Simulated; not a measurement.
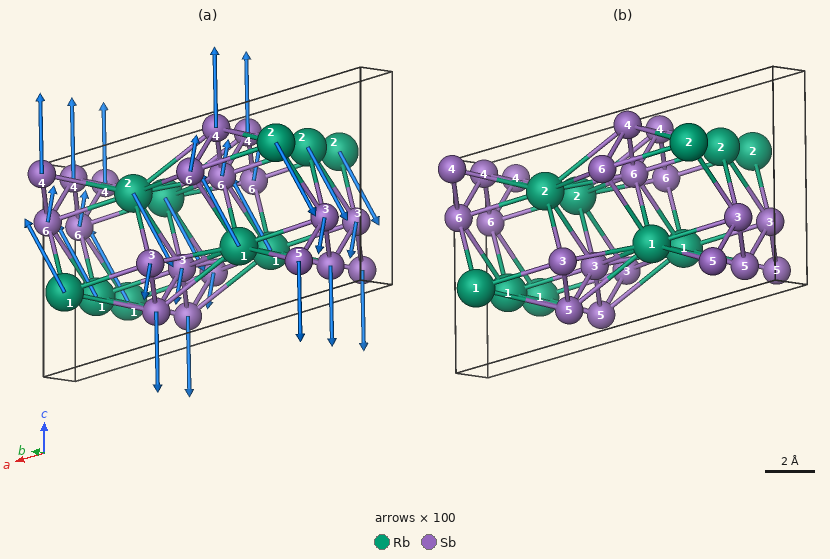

The structure of solid RbSb$_{2}$ (built on the database_12 type) before (left) and after (right) a relaxation, at one scale. The blue arrows give the displacements (the part carried along by the change of the cell is left out), magnified 100 times.

A ball-and-stick model of the conventional cell (2 times the calculation's cell), repeated 1 × 2 × 1 with one cell outlined, seen from a free direction. Lengths and directions refer to the drawn axes.

Case: structure listed in a database for this formula (C2/m, No. 12).

Method: DFT PBE, scalar-relativistic, plane waves, PAW.

Input
```yaml
crystal:
  lattice:
    - [7.0700457525, -2.101182195, 0.0]
    - [7.0700457525, 2.101182195, 0.0]
    - [-2.3264216322, 0.0, 8.4065701793]
  atoms:
    - { symbol: Rb, position: [0.83349037, 0.83349037, 0.30050652] }
    - { symbol: Rb, position: [0.16650963, 0.16650963, 0.69949348] }
    - { symbol: Sb, position: [0.56322278, 0.56322278, 0.31313777] }
    - { symbol: Sb, position: [0.9054108, 0.9054108, 0.88859418] }
    - { symbol: Sb, position: [0.09458921, 0.09458921, 0.11140582] }
    - { symbol: Sb, position: [0.43677722, 0.43677722, 0.68686223] }
basis:
  ecutwfc: 420
kpoints:
  mp_grid: { grid: [10, 10, 4] }
hamiltonian:
  xc: pbe
scf:
  occupations: { method: gaussian, width: 0.02 }
output:
  forces: true
  stress: true
  eigenvalues: true
relax:
  adjacent_minimum: "off"
  f_tol: 0.01
  max_steps: 80
  cell: { stress_tol: 0.05 }
```

Launched with:
```bash
dft run input.yaml --threads 1 --pin off --max-ram 2560MiB --backend cpu --events-out ev --progress --plain --runs-dir out
```

Q: Summarise the run.

A: The largest moves relative to the cell, 0.035 Å, are those of Rb1 and Rb2. Rb1 goes along [1 0 3]. By element the largest moves are Rb 0.035 Å, Sb 0.033 Å. The drawn cell changes as follows: a 14.140 → 14.195 Å (+0.4 %), b 4.202 → 4.237 Å (+0.8 %), c 8.723 → 8.752 Å (+0.3 %), β 105.5° → 104.1°; the volume changes by +2.2 %. Some distances before and after: Rb1–Sb5 3.946 → 4.027 Å, Rb1–Sb6 3.909 → 3.938 Å, Sb4–Sb5 2.856 → 2.880 Å, Sb3–Sb5 2.850 → 2.872 Å. The space group stays C2/m (No. 12). Over 5 accepted moves (6 points after the start) the energy falls by 2.0 meV per atom. The largest force component goes from 0.14 to 0.0086 eV/Å. Pressure: 0.54 GPa at the start and −0.01 GPa at the end. At 1 point the geometry stayed and the basis and grid were re-selected for the new cell (energy shift of 0.1 meV per atom at most each time). Cost: 8.6 min on 1 thread of Arm Neoverse V2, with other jobs on the host, peak memory 1.1 GiB.
